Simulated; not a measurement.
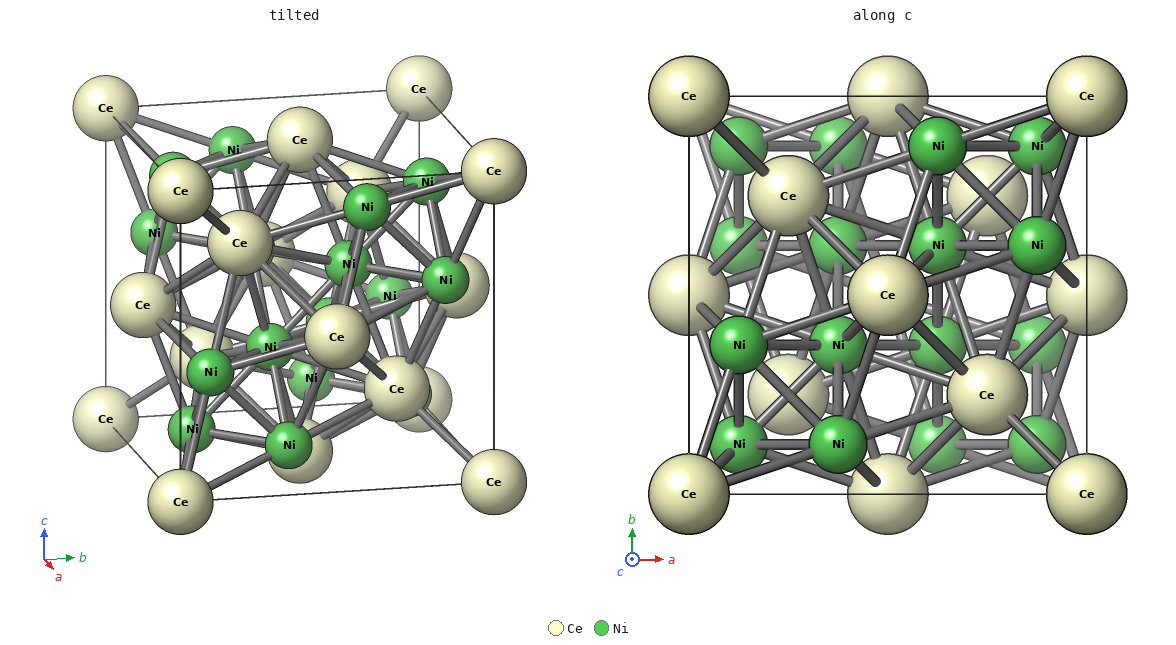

The crystal in a ball-and-stick representation, seen slightly off an axis and along the c axis. The conventional unit cell is drawn as a box.

Question: What is the chemical formula?

Answer: CeNi2. The cell holds 8 Ce, 16 Ni, counting shared atoms by their share.

Question: Give the space group.

Answer: Fd-3m (No. 227), with Ce on 8a and Ni on 16d.

Question: To which structure type does it belong?

Answer: Cubic Laves phase (C15, MgCu₂ type).

Question: How many neighbours does Ni have, and of what kind?

Answer: Each Ni has six Ce and six Ni.

Provenance: a structure as deposited in the Crystallography Open Database, scaled to 101.8 % of the listed volume; not relaxed. It was run through an electronic-structure code as a DFT input.

At this level of theory the cell isn't at rest (stretched, at -5 GPa), so its distances can differ from those at equilibrium, the more so the softer the solid.

Cost: the run behind this (6 atoms in its input) took 2.1 min of wall time on one thread (processor not recorded). The program was a development build.
